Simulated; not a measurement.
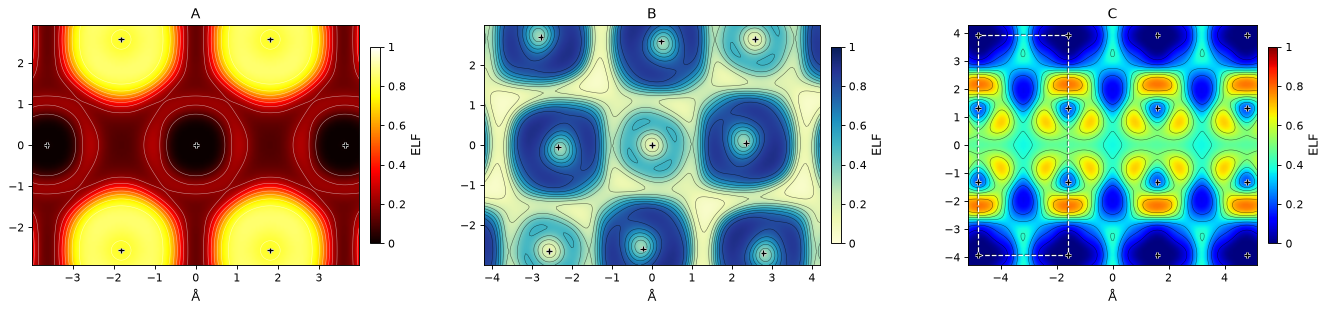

The electron localisation function of 3 systems, each on a plane through atoms (crosses mark nuclei in the plane).

Theory: Kohn-Sham DFT of a periodic cell, PBE, all-electron PAW datasets made for the crystal.

System 1: Si2Mo, the (100) plane of the conventional cell. Space group I4/mmm; computed pressure about 2 GPa in this cell.

System 2: MoS2, the (111) plane of the conventional cell. Space group C2/m; a generated structure, not necessarily the stable one; built by placing these elements on a known structure type; not relaxed (largest force 1.2 eV/Å); computed pressure about −4 GPa in this cell.

```
Mo S
1.0
     6.29599    0.00000    0.00000
     0.00000    3.85956    0.00000
    -0.00310    0.00000    4.43933
Mo S
2 4
Direct
  0.00000 0.00000 0.00000
  0.50000 0.50000 0.00000
  0.18790 0.50000 0.28890
  0.68790 0.00000 0.28890
  0.31210 0.00000 0.71110
  0.81210 0.50000 0.71110
```

System 3: TePd, the (011) plane of the conventional cell. Space group Pm-3m; a generated structure, not necessarily the stable one; built by placing these elements on a known structure type; computed pressure about −10 GPa in this cell.

```xyz
2
Lattice="3.6311 0.0000 0.0000 0.0000 3.6311 0.0000 0.0000 0.0000 3.6311" Properties=species:S:1:pos:R:3 pbc="T T T"
Pd    0.0000    0.0000    0.0000
Te    1.8155    1.8155    1.8155
```

Which map belongs to which system?

Answer. Panel A is system 3, TePd: the plane holds Pd and Te. Te–Pd (3.14 Å): the ELF is about 0.30 at the midpoint and 0.20 at its lowest between the atoms (no shared electron pair shows on this line). Panel B is system 2, MoS2: the plane holds Mo and S. Mo–S (2.35 Å): the ELF peaks at about 0.85 in the valence shell of S, 0.8 Å from its nucleus, and is about 0.45 at the midpoint. Panel C is system 1, Si2Mo: the plane holds Mo and Si. Si–Mo (2.62 Å): the ELF peaks at about 0.80 in the valence shell of Si, 0.9 Å from its nucleus, and is about 0.45 at the midpoint.

Timing: 3 timed runs behind this (inputs of 2 to 3 atoms) took 3 to 26 s of wall time each, on 1 to 2 threads of Intel Xeon 6975P-C (Granite Rapids) or Intel Xeon at 2.7 GHz. Launch command of the longest: `dft run input.yaml --threads 2 --pin off --max-ram 6144MiB --backend cpu --events-out ev --progress --plain --runs-dir out`. The hosts were shared, so the times are rough. The program was a development build.
